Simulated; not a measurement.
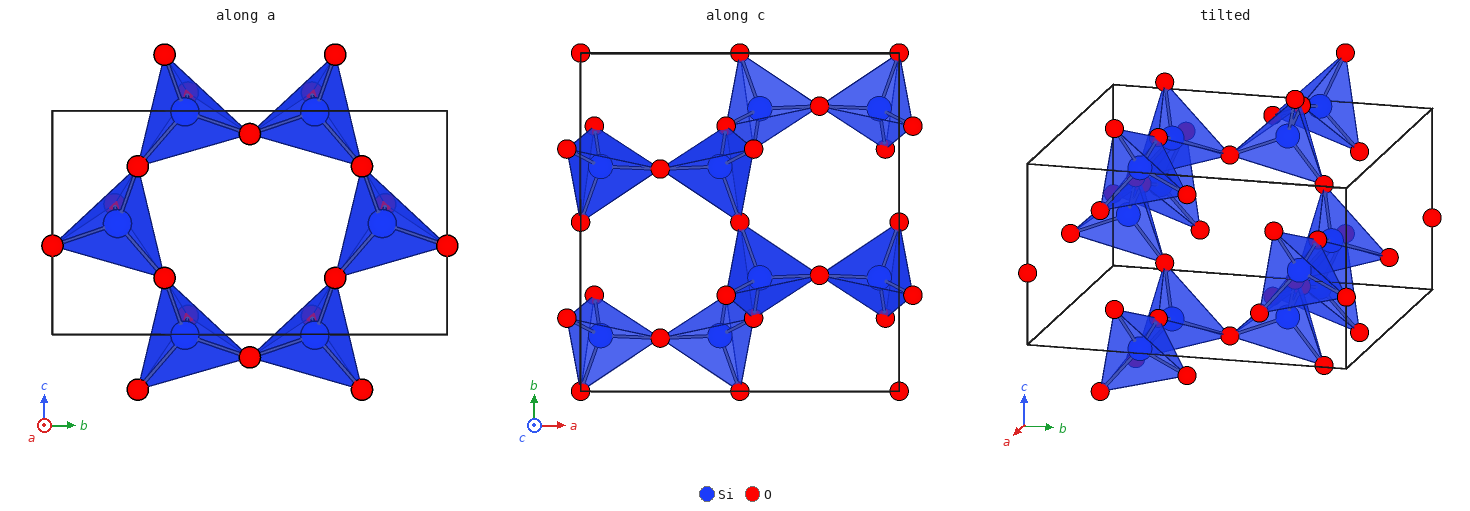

A polyhedral rendering, viewed along the a axis, along the c axis and slightly off an axis. Lines trace the edges of the conventional unit cell. A few atoms beyond the faces are included. Cell: a = 8.253 Å, b = 8.763 Å, c = 4.958 Å, α = 90.00°, β = 90.00°, γ = 90.00°.

State composition, symmetry and coordination.

The material is SiO2. The symmetry is that of Ama2 (No. 40), on a base-centred orthorhombic lattice. In the cell are 8 Si, 16 O, which makes 8 formula units. The polyhedra are SiO4 tetrahedra; they share corners. Si bonds to four O in a tetrahedral arrangement at about 1.6 Å. Each O has two Si in a bent arrangement at about 1.6 Å. The bonds build a three-dimensional framework.

The cell started as a structure listed in the Materials Project. Earlier steps of the study, as a rule a relaxation of our own, may have changed the cell and positions, so they can lie some per cent off the listed ones. It was the input of a calculation with the program.

A run of the LDA single point behind this (12 atoms in its input) needed 5.7 s on 2 threads of Intel Xeon 6975P-C (Granite Rapids), with a peak memory of 0.54 GiB. The host was shared, and the program was a development build.
